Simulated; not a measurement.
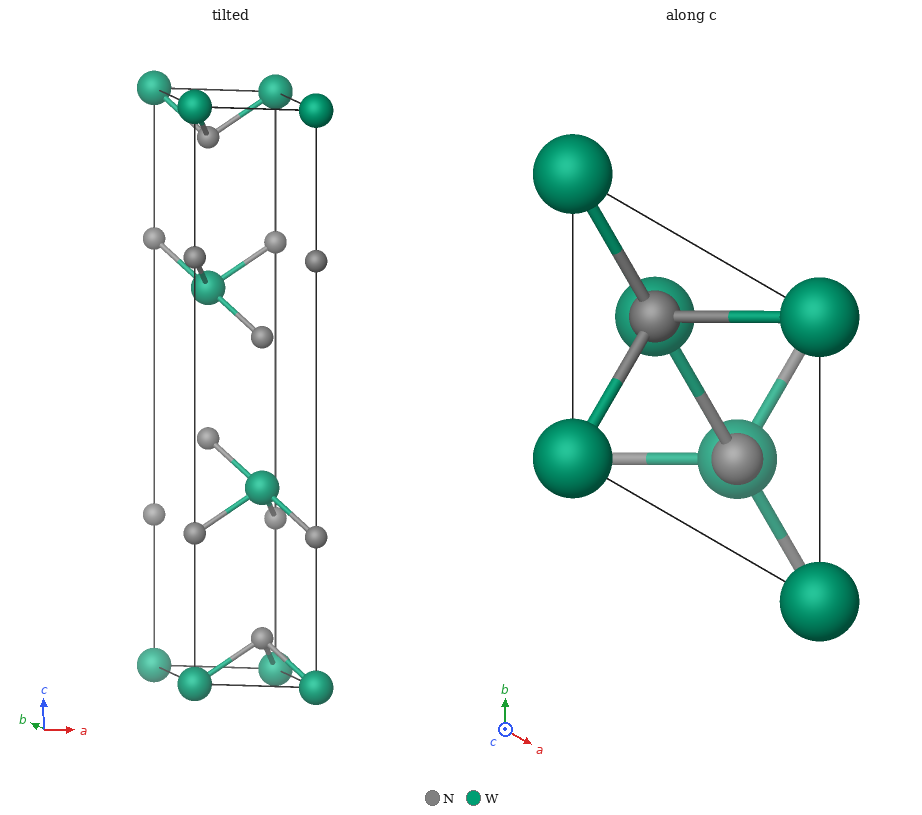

The figure gives a ball-and-stick picture of the atoms, viewed slightly off an axis and along the c axis. One drawn cell (a repeat of the simulation cell) is framed, with atoms on its boundary repeated.

WN2, a = 3.004 Å, b = 2.995 Å, c = 14.216 Å, α = 90.00°, β = 90.00°, γ = 120.11°. Strictly the space group is C2/m (No. 12, within 0.01 Å). It is a distorted form of a rhombohedral (trigonal R) structure, space group R-3m (No. 166) within 0.25 Å: cadmium chloride (CdCl₂) type. The starting point was a structure based on an entry of the Crystallography Open Database. The cell was then strained or its atoms displaced on purpose. It went into a calculation with the program.

This one geometry was computed with an electronic-structure code (DFT, plane waves, PAW) at three levels of theory: PBE, HSE06 and r2SCAN.

### Which level gives the highest pressure at this volume, and what does that say about its equilibrium volume?

Highest: PBE (7.1 GPa), which points to the largest equilibrium volume. Lowest, with the smallest volume: HSE06 (-1.1 GPa). Levels within 0.5 GPa of each other can't be told apart.

### How does the band gap change with the level of theory?

PBE: a gap of 0.06 eV, indirect; r2SCAN: a gap of 0.18 eV, indirect; HSE06: a gap of 0.65 eV, indirect.

### Collect the results in a table.

| level | cutoff (eV) | k-mesh of the run's cell | gap (eV) | pressure (GPa) |
| --- | --- | --- | --- | --- |
| PBE | 420 | 10×10×10 | 0.06 | 7.1 |
| HSE06 | 420 | 6×6×6 | 0.65 | -1.1 |
| r2SCAN | 500 | 10×10×10 | 0.18 | 2.3 |

Gaps are taken on the k-mesh, the band path or extra points of each run.

Wall-clock times with 3 atoms in the input: PBE single point, 3.5 s; r2SCAN single point, 6.5 s; HSE06 single point, 49 s. They ran on 4 threads of Arm Neoverse V1. Launch command: `dft run input.yaml --threads 4 --pin off --max-ram 4608MiB --backend cpu --events-out ev --progress --plain --runs-dir out`. The times give a sense of scale, and aren't a controlled comparison. The hosts were shared, so the times are rough. The program was a development build.
